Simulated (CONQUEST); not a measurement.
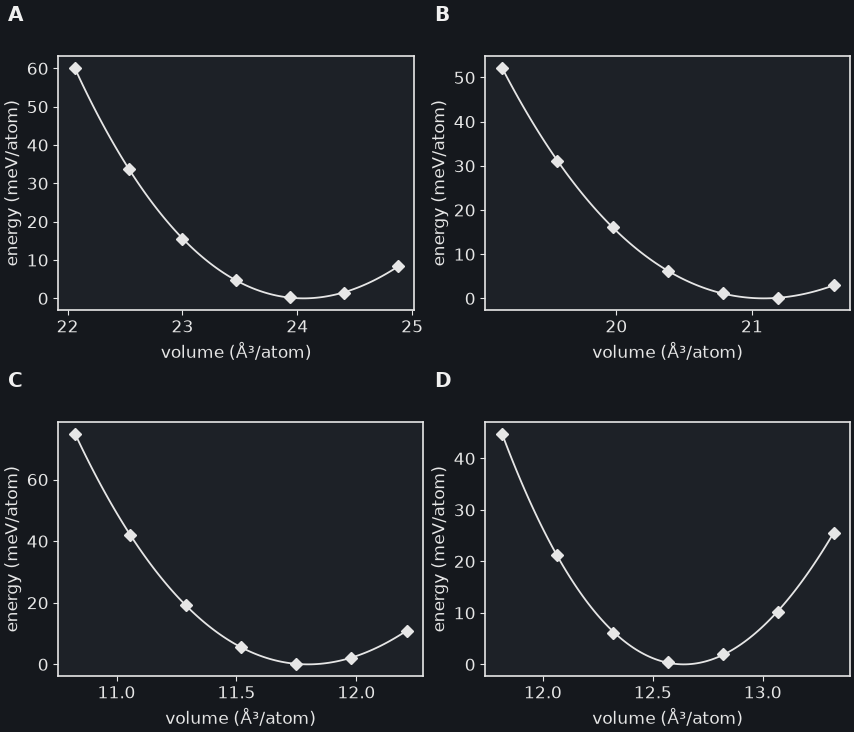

Each panel shows the energy against volume for one of these solids: AlGaP₂, P-4m2 (No. 115); HfC, Fm-3m (No. 225); HfN, P6_3/mmc (No. 194); TaSe₂, P-3m1 (No. 164).

Calculation (CONQUEST 1.3): DFT in numerical atomic orbitals with pseudopotentials, no spin polarisation; energies at scaled volumes of the given cell, shape and fractions fixed, counted from the fit's minimum, third-order Birch-Murnaghan fit. Level: PBE.

Q: Match the panels to the solids.

A: A is TaSe₂ (energy from 0.24 meV/atom to 60.18 meV/atom, V0 24.05 Å³/atom, B0 100 GPa); B is AlGaP₂ (energy from 0.09 meV/atom to 52.22 meV/atom, V0 21.09 Å³/atom, B0 78.7 GPa); C is HfN (energy from 0.18 meV/atom to 74.89 meV/atom, V0 11.8 Å³/atom, B0 259 GPa); D is HfC (energy from 0.55 meV/atom to 44.79 meV/atom, V0 12.64 Å³/atom, B0 240 GPa).

For AlGaP₂, limits of the calculation: shape and atomic fractions are frozen while scaling, which makes layered, chain and framework solids too stiff.

For HfN, limits of the calculation: shape and atomic fractions are frozen while scaling, which makes layered, chain and framework solids too stiff.

For TaSe₂, limits of the calculation: shape and atomic fractions are frozen while scaling, which makes layered, chain and framework solids too stiff.

Run times: 4 timed runs behind this (PBE equation of state) took 5.1 to 25 min of wall time each, on one thread of various AMD EPYC and Intel Xeon processors. The hosts were shared with other jobs, which can slow a run.
